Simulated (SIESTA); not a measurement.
## Energy of AlCo along an even scaling of the cell

System: AlCo (2 atoms in the cell).
Method: Kohn-Sham DFT of a periodic cell, LDA, PseudoDojo 0.4 standard, converted to PSML, spin-polarised (SIESTA 5.4.2).

The 7 runs differ only in the geometry, by an even scaling of the cell at fixed fractional positions. The structure derives from a Materials Project entry.

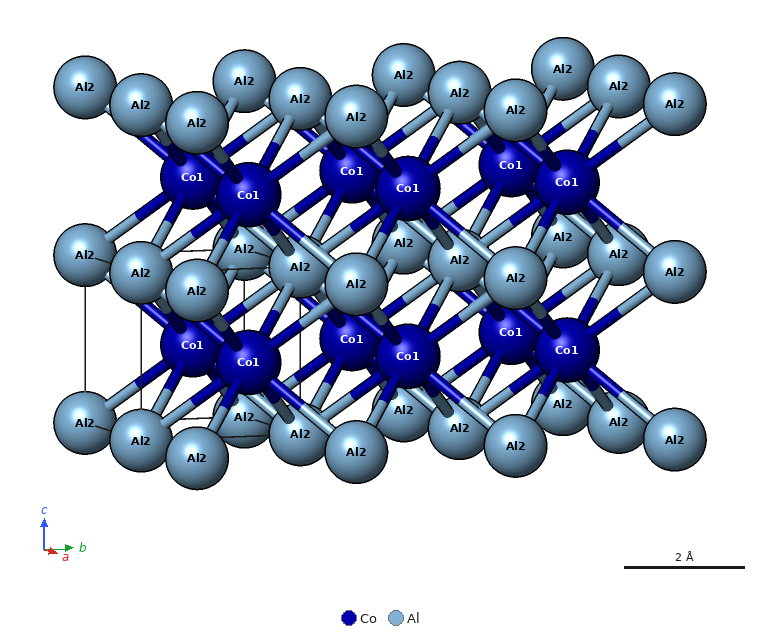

Figure 1. The structure of run 4 (ball-and-stick view of the cell of the calculation, repeated 2 × 3 × 2, seen slightly off an axis; atoms are numbered from 1 in the order of the input). An atom can appear more than once, as a periodic image.

**Input of run 4**
```
SystemName                      AlCo
SystemLabel                     AlCo
NumberOfSpecies                 2
NumberOfAtoms                   2
%block ChemicalSpeciesLabel
  1  27 Co
  2  13 Al
%endblock ChemicalSpeciesLabel

LatticeConstant                 1.0 Ang
%block LatticeVectors
     2.8194032100     0.0000000000     0.0000000000
     0.0000000000     2.8194032100     0.0000000000
     0.0000000000     0.0000000000     2.8194032100
%endblock LatticeVectors
AtomicCoordinatesFormat         Fractional
%block AtomicCoordinatesAndAtomicSpecies
     0.5000000000     0.5000000000     0.5000000000  1  Co
     0.0000000000     0.0000000000     0.0000000000  2  Al
%endblock AtomicCoordinatesAndAtomicSpecies

%block kgrid.MonkhorstPack
    7   0   0  0.0
    0   7   0  0.0
    0   0   7  0.0
%endblock kgrid.MonkhorstPack
XC.Functional                   LDA
XC.Authors                      PW92
PAO.BasisSize                   DZP
PAO.EnergyShift                 0.003 Ry
Mesh.Cutoff                     800 Ry
Spin                            polarized
%block DM.InitSpin
    1   2.000
    2   0.000
%endblock DM.InitSpin
OccupationFunction              FD
ElectronicTemperature           0.05 eV
MaxSCFIterations                200
SCF.MustConverge                false
SCF.Mixer.Method                Pulay
SCF.Mixer.Weight                0.1
SCF.Mixer.History               10
SCF.DM.Tolerance                5.0e-05
SCF.H.Tolerance                 1.0e-03 eV
WriteForces                     true
Charge.Mulliken                 end
%block PAO.Basis
  Co 5
  n=3 0 2
    2.532 0.000
  n=4 0 2
    7.282 0.000
  n=3 1 2
    2.827 0.000
  n=4 1 1
    7.282
  n=3 2 2
    4.640 0.000
%endblock PAO.Basis
```

Command:
```bash
siesta < AlCo.fdf > AlCo.out 2>&1
```

Run 5 differs from it as follows:
```diff
-     2.8194032100     0.0000000000     0.0000000000
-     0.0000000000     2.8194032100     0.0000000000
-     0.0000000000     0.0000000000     2.8194032100
+     2.8380752986     0.0000000000     0.0000000000
+     0.0000000000     2.8380752986     0.0000000000
+     0.0000000000     0.0000000000     2.8380752986
```

**Results, with one run withheld**

| run | volume per atom (Å³) | free energy per atom, from the lowest run given (meV) | pressure (GPa) |
| --- | --- | --- | --- |
| 1 | 10.533 | 6.11 | 6.92 |
| 2 | 10.758 | 0.00 | 1.90 |
| 3 | 10.982 | 0.59 | −2.55 |
| 4 | 11.206 | 6.96 | −6.55 |
| 5 | 11.430 | ? | ? |
| 6 | 11.654 | 35.16 | −13.20 |
| 7 | 11.878 | 55.80 | −16.18 |

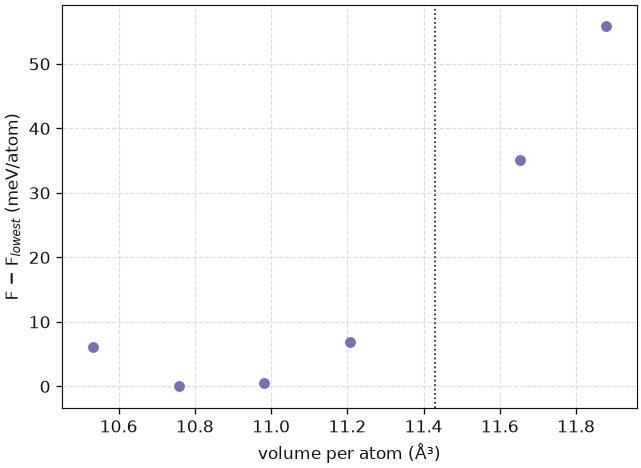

Figure 2. Free energy per atom of the runs given; the dotted line marks run 5.

Estimate the energy of run 5 from the others.

A cubic polynomial in V^(−2/3) (the Birch–Murnaghan form), fitted to the 6 runs given, misses them by at most 0.04 meV per atom. With x = V^(−2/3) − 0.20034 Å⁻², it reads F = 4.9318 − 2938.6 x + 3.9449e+05 x² + 3.9213e+05 x³ (meV per atom). At run 5 it gives 18.71 meV per atom, and the run itself gives 18.70. The slope of the fit gives a pressure −dF/dV of −10.13 GPa there, and the run prints −10.21 GPa. The two needn't agree exactly: the fit is approximate, and the printed stress carries an error of its own. The fit has its minimum at 10.850 Å³ per atom, where V d²F/dV² gives 218 GPa: the bulk modulus at this level, since symmetry fixes the shape and the positions.

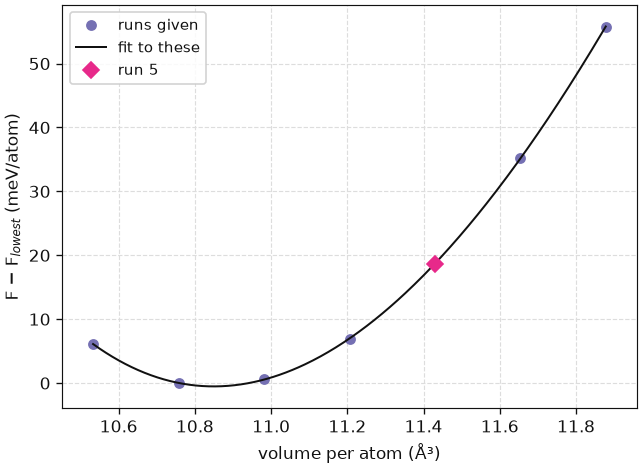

Figure 3. The fit and the withheld run.

**Some lines of the output (run 5)**
```
[...]
outcell: Cell volume (Ang**3)        :     22.8598
stepf: Fermi-Dirac step function
siesta: Etot    =     -4220.825792
siesta: FreeEng =     -4220.838399
        iscf     Eharris(eV)        E_KS(eV)     FreeEng(eV)     dDmax    Ef(eV) dHmax(eV)
siesta: E_KS(eV) =            -4224.0226
siesta: E_KS - E_eggbox =     -4224.0226
siesta: Etot    =     -4224.022590
siesta: FreeEng =     -4224.026836
siesta:         Fermi =      -7.172609
siesta: Cell volume =         22.859764 Ang**3
    Orbital volume contribution        =           2.649450 eV
```

Notes: Points of doubt noted for this run: mulliken charges of long orbitals. With a small basis of atomic orbitals these values can differ much from converged plane-wave results.

Time and hardware: 6 of the runs behind this (LDA single point; inputs of 2 atoms) took 2.6 to 2.9 min of wall time each (median 2.8 min), on one thread of AMD EPYC 9R45 (Zen 5). The hosts were shared with other jobs.
